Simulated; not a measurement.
# KF: what the fields show

Input file:

```
crystal:
  lattice:
    - [0.0, 2.6066625, 2.6066625]
    - [2.6066625, 0.0, 2.6066625]
    - [2.6066625, 2.6066625, 0.0]
  atoms:
    - { symbol: K, position: [0.0, 0.0, 0.0] }
    - { symbol: F, position: [0.5, 0.5, 0.5] }
basis:
  ecutwfc: 500
kpoints:
  mp_grid: { grid: [8, 8, 8] }
hamiltonian:
  xc: r2scan
scf:
  occupations: { method: gaussian, width: 0.05 }
output:
  forces: true
  stress: true
  eigenvalues: true
  write_density: true
  write_potential: true
  elf: true
  volumetric_format: npy
```

Launched as:

```sh
dft run input.yaml --threads 1 --pin off --max-ram 2560MiB --backend cpu --events-out ev --progress --plain --runs-dir out
```

Below, planes, directions and counts refer to the conventional cell (a = 5.21 Å, b = 5.21 Å, c = 5.21 Å, α = 90.00°, β = 90.00°, γ = 90.00°).

Space group Fm-3m; changed on purpose from its base cell (strain -0.025 along x and y, -0.025 along z, atoms carried along); computed pressure about 2 GPa in this cell.

Theory: DFT r2SCAN, scalar-relativistic, plane waves, PAW.

The density is the valence pseudo-density of a PAW calculation; it isn't the true density close to the nuclei.

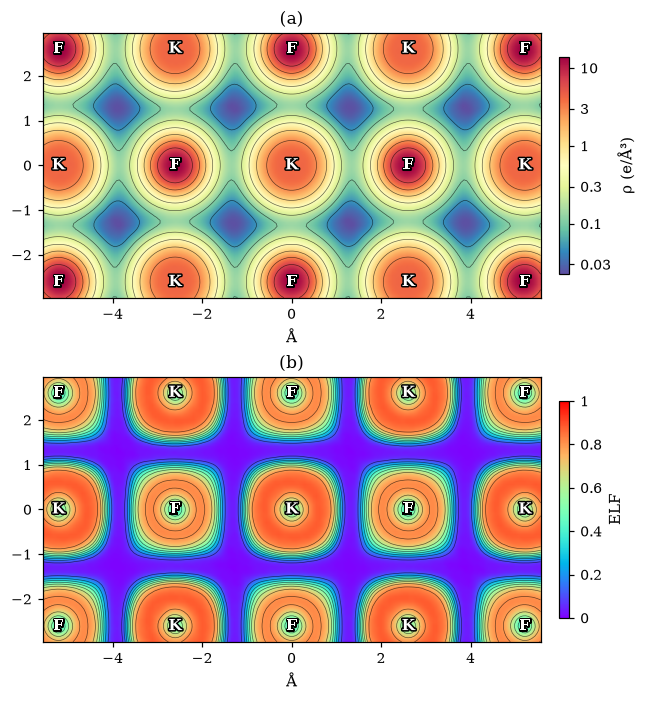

Figure 1. (a) valence electron density; (b) electron localisation function on the (100) plane of the conventional cell.

> Interpret the plot.

The section cuts through K and F sites.
K–F (2.61 Å): ρ is about 0.14 e/Å³ halfway; the ELF is about 0.05 at the midpoint: a closed-shell, largely ionic contact.
Between the atoms the lowest density in this plane is 0.02 e/Å³.
The features right at K lie inside the PAW spheres, where the map follows smoothed inner orbitals and isn't to be read closely.

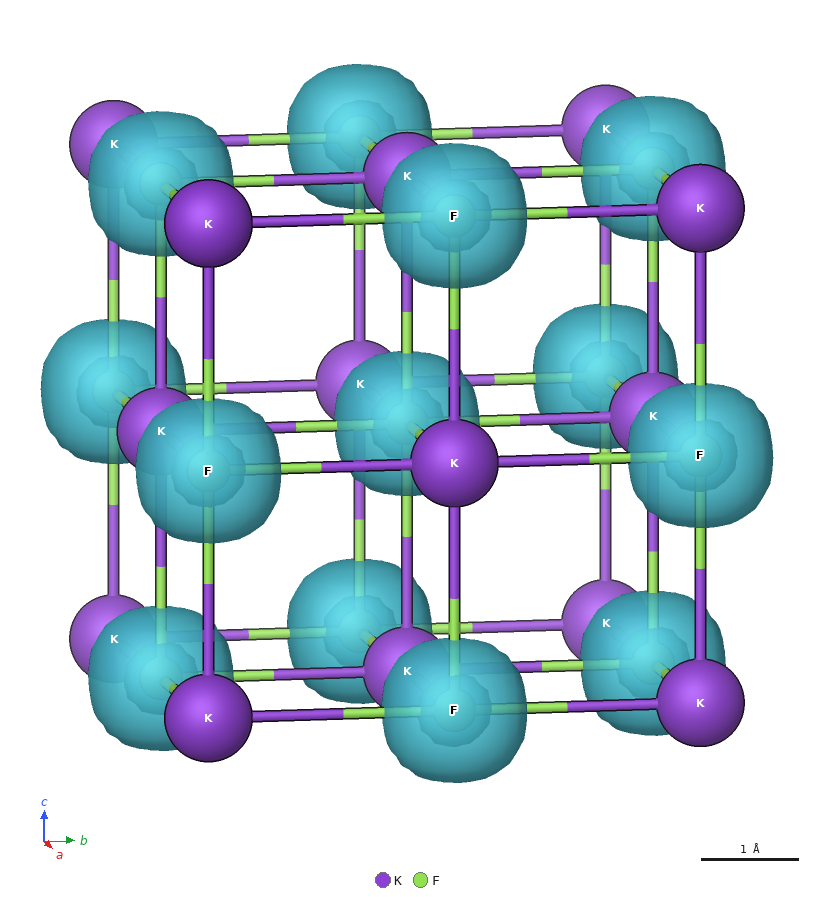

Figure 2. Isosurface of the electron localisation function at 0.75 (cyan), seen slightly off an axis. Core shells and regions of very low density are left out. Sticks mark near contacts.

> What do the ELF domains correspond to?

The ELF exceeds this value in four regions wrapped around F (the valence shell of each), counted in one cell of 8 atoms. Any copies at cell faces, edges or corners count once.

> Metal or insulator at this level of theory?

It is gapped, with a Kohn–Sham gap of 7.2 eV on the k-point mesh, an upper bound to the gap of this method.

The r2SCAN single point behind this (2 atoms in its input) needed 2.8 s (wall time) on one thread of Arm Neoverse V1, with a peak memory of 0.34 GiB. The host was shared, so the time is rough. The program was a development build.
